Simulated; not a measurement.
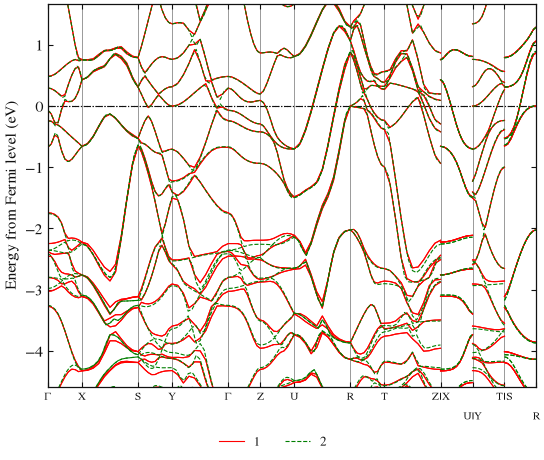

Band structures of TiPd, space group Pmma (No. 51), 4 atoms in the cell, by two methods on the same cell. Each is counted from its own Fermi level.

Which curve is which? The methods: PBE, PBE+SOC.

1 is PBE+SOC; 2 is PBE. PBE+SOC gives a metal and PBE gives a metal. Spin-orbit coupling splits levels that are degenerate without it.

Settings. PBE+SOC: DFT PBE, spin-orbit coupling, plane waves, PAW, 10×16×10 k mesh, 420 eV cutoff. PBE: DFT PBE, scalar-relativistic, plane waves, PAW, no spin polarisation, 10×16×10 k mesh, 420 eV cutoff.

Of two timed runs behind this (inputs of 4 atoms), the shorter needed 1.7 min of wall time and the longer 7.7 min, on one thread (processor not recorded). The program was a development build.
